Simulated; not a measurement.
System: rocksalt LiBr, space group Fm-3m (No. 225), 2 atoms in the primitive cell. The cell is scaled uniformly. Level of theory: r2SCAN, built-in PAW set, no spin polarisation, no spin-orbit coupling, 10×10×10 k mesh, 500 eV cutoff, Fermi-Dirac smearing of 0.03 eV.

At a = 5.445 Å the lowest conduction level lies 5.97 eV (Γ) above the valence top at Γ.

Q: How does this level move from a = 5.335 Å to a = 5.552 Å?

A: Γ falls by 0.61 eV. A straight line against ln V has a slope of −5.1 eV at Γ.

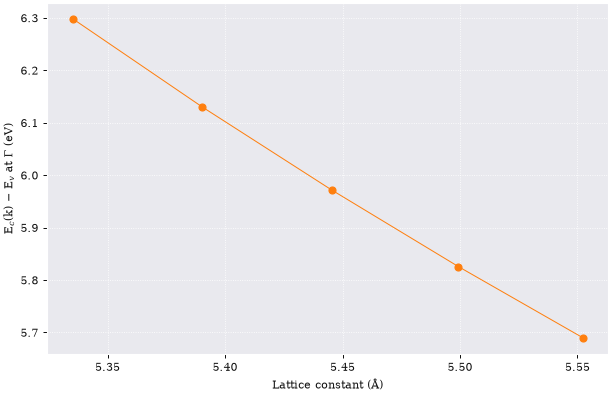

Lowest conduction level at Γ, counted from the valence-band top at Γ.

| cell | Γ (eV) | pressure (GPa) |
| --- | --- | --- |
| a = 5.335 Å | 6.30 | 2.7 |
| a = 5.390 Å | 6.13 | 1.5 |
| a = 5.445 Å | 5.97 | 0.6 |
| a = 5.499 Å | 5.83 | −0.3 |
| a = 5.552 Å | 5.69 | −1.0 |

The PAW data sets were made with another functional. Spin-orbit coupling is left out, which matters for Br. LDA, GGA and most meta-GGA functionals understate gaps.

Run times: 5 timed runs behind this (inputs of 2 atoms) took 4 to 13 s of wall time each (median 4.2 s), on one thread of Arm Neoverse V2. The hosts were shared with other jobs. The program was a development build.
